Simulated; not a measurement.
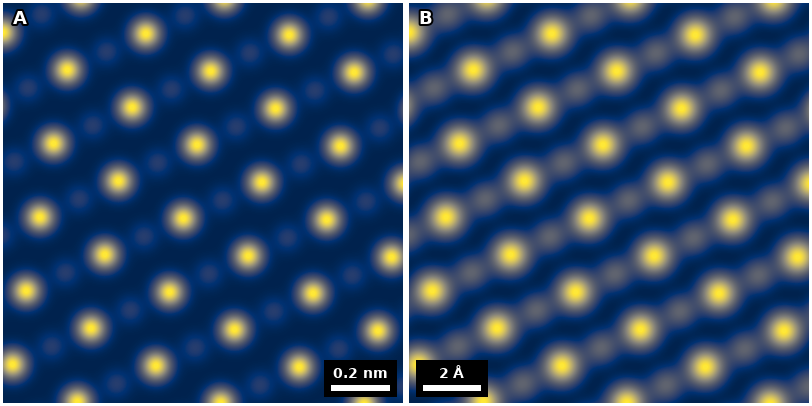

Two simulated images of the same area of TiO (Fm-3m, No. 225) along [110], with a probe of 0.82 Å. One is incoherent Z contrast (Z^1.8 per atom), the other the projected potential of neutral atoms blurred by the probe (iDPC-like, thin sample). Brightness is counted from the darkest point of the image. Structure used: coordinates from a relaxation with DFT PBE, scalar-relativistic, plane waves, PAW.

> Which panel is which, and how can one tell?

A is the Z-contrast image and B the potential image. The columns of 1 O per repeat reach about 15 % of the brightest peak (1 Ti) in A but about 37 % in B, mainly since the potential grows much more slowly with atomic number.

The PBE cell relaxation behind this (2 atoms in its input) needed 7.6 s of wall time on one thread of Intel Xeon 6975P-C (Granite Rapids), with a peak memory of 0.48 GiB. The host was shared, and the program was a development build.
